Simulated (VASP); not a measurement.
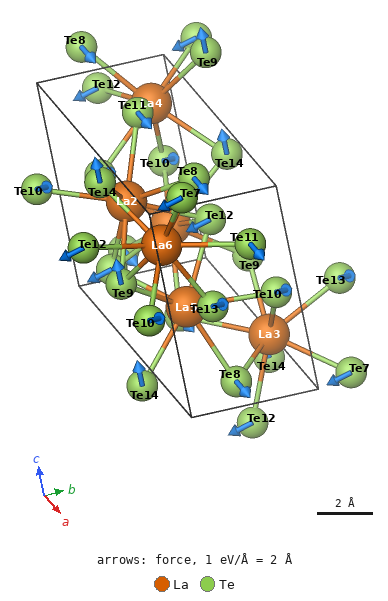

Starting geometry of solid La3Te4 (set up in I-43d) with the computed forces as blue arrows. A ball-and-stick model of the cell of the calculation, seen from a free direction.

The run lets cell and atoms move.

Theory: Kohn-Sham DFT of a periodic cell, r2SCAN, VASP PAW PBE potentials, recommended (VASP).

Input file:
```
PREC = Accurate
ENCUT = 600
EDIFF = 1E-6
ISMEAR = 1
SIGMA = 0.1
LREAL = F
LASPH = T
NELM = 80
ALGO = Normal
ISIF = 3
LWAVE = F
LCHARG = F
METAGGA = R2SCAN
LMIXTAU = T
IBRION = 2
NSW = 90
EDIFFG = -0.01
KPAR = 4
```

Run as
```bash
cat potpaw_PBE.64/La/POTCAR potpaw_PBE.64/Te/POTCAR > POTCAR
mpirun -np 4 vasp_std > vasp.out
```

Question: What follows when this structure is relaxed?

Answer: It isn't relaxed: the largest force vector, on Te atoms, is 0.53 eV/Å. The atoms end up moving mostly along the starting forces (cosine between the two patterns 1.00). After 7 geometry steps the energy has fallen by 23.3 meV per atom. The largest force component goes from 0.31 to 0.0017 eV/Å. The pressure goes from 1.36 to 0.00 GPa. The largest moves relative to the cell, 0.14 Å, are those of Te atoms. La stays in place. The volume changes by +2.9 %, with a = b = c 8.330 → 8.410 Å (+1.0 %). Near-neighbour distances that change, for instance: La–Te 3.333 → 3.452 Å, La–Te 3.326 → 3.274 Å. Among the angles between lasting bonds that change: La–Te–La 85.1° → 87.8°, La–Te–La 84.9° → 82.3°. The space group stays I-43d (No. 220).

The r2SCAN cell relaxation behind this (14 atoms in its input) needed 85 min on 4 MPI ranks of Intel Xeon Platinum 8559C (Emerald Rapids). The host was shared with other jobs.
